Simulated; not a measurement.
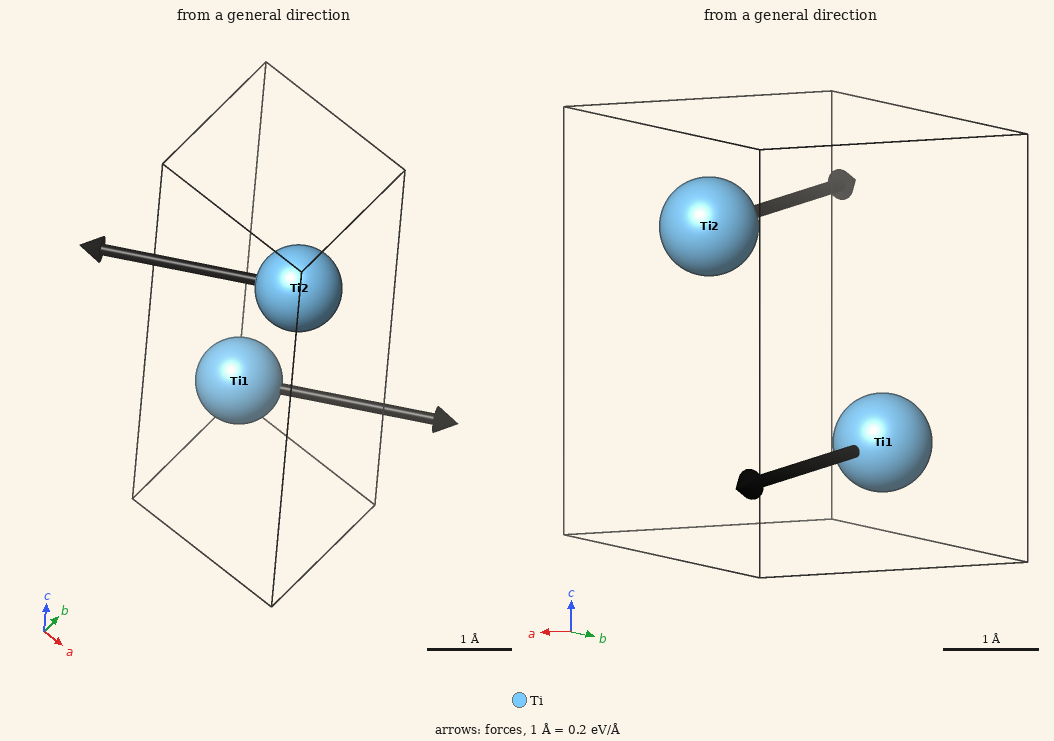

Structure drawing (spheres-only), viewed from two general directions. The edges of the simulation cell are marked. The arrows are the computed forces on the atoms.

System: Ti. Results below were computed with DFT PBE, scalar-relativistic, plane waves, PAW; the settings were a cutoff energy of 420 eV, a 24×24×14 k-point grid, Gaussian smearing of 0.15 eV, no spin polarisation.

Judging by the arrows, is the geometry relaxed?

Answer. No. The atoms still feel forces of up to about 0.45 eV/Å, far above a usual threshold of 0.01 to 0.03 eV/Å.

Which atom is pushed hardest?

Answer. Ti1 and Ti2, about 0.45 eV/Å.

The structure comes from a structure as deposited in the Crystallography Open Database. The cell was then strained or its atoms displaced on purpose. It went into a calculation with the program.

Cost: the PBE single point behind this (2 atoms in its input) took 22 s (wall time) on 2 threads of Arm Neoverse V2, with a peak memory of 1.3 GiB. The host was shared with other jobs. The program was a development build.
